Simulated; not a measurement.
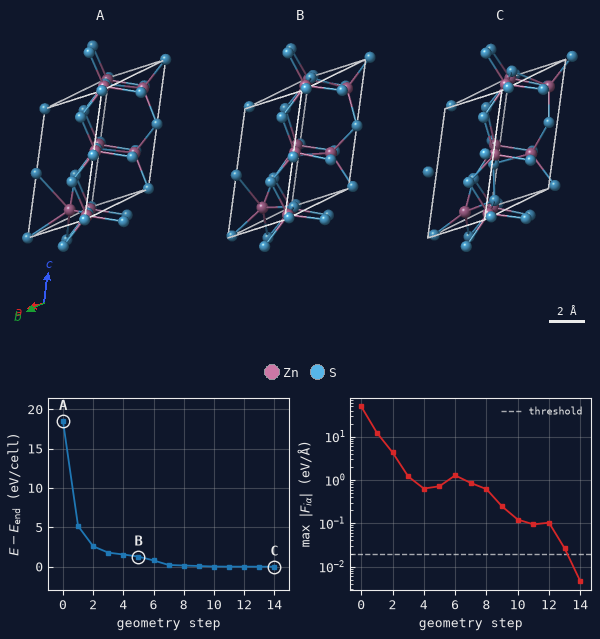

Frames of a relaxation of a defect cell of composition Zn$_{7}$S$_{8}$ (started half-way along a vacancy jump, in the symmetry of that start), marked on the history of the run. A ball-and-stick model of the cell of the calculation (origin shifted), seen from a free direction.

The calculation used an electronic-structure code, DFT PBEsol, scalar-relativistic, plane waves, PAW. Settings: plane-wave cutoff 420 eV; k-point mesh 4 × 4 × 4; occupations gaussian; smearing width 0.05 eV; no spin polarisation; atoms relaxed in a fixed cell; force threshold 0.02 eV/Å; at most 60 steps.

What happens along the run?

The energy falls by 18.512 eV per cell of the calculation in 14 geometry steps. Largest force component: 50 eV/Å at the start, 0.0046 eV/Å at the end. An S atom moves most: 0.90 Å roughly along −c. Largest moves by element: S 0.90 Å, Zn 0.59 Å. The lattice vectors keep their values. Some distances before and after: S–S 3.782 → 2.112 Å, S–Zn 1.343 → 2.370 Å, S–Zn 2.995 → 2.369 Å, S–Zn 2.992 → 2.439 Å. New near contacts form: S–S (3.78 → 2.11 Å). Bond angles that change, for instance: Zn–S–Zn 124.7° → 105.8°, S–Zn–S 109.2° → 93.2°, S–Zn–S 109.2° → 94.5°. The run took 3.4 min on 4 threads of Intel(R) Xeon(R) Platinum 8559C (Emerald Rapids) (shared host), peak memory 1.4 GiB. From step 0 to 5: a Zn atom moves most (0.63 Å), energy −17.234 eV per cell of the calculation. From step 5 to 14: an S atom moves most (0.51 Å), energy −1.278 eV per cell of the calculation.

```csv
step,"E − E(0), meV/atom","largest force component, eV/Å"
0,0.00,49.5379
1,-889.54,12.2628
2,-1061.31,4.3196
3,-1115.14,1.2035
4,-1131.04,0.6312
5,-1148.92,0.7136
6,-1181.12,1.2738
7,-1219.65,0.8510
8,-1224.29,0.6137
9,-1228.44,0.2447
10,-1232.74,0.1216
11,-1233.83,0.0943
12,-1233.95,0.1029
13,-1234.12,0.0263
14,-1234.14,0.0046
```

Limits of the set-up: the periodic images lie only 7.3 Å apart, so the values are limited by the cell's size.
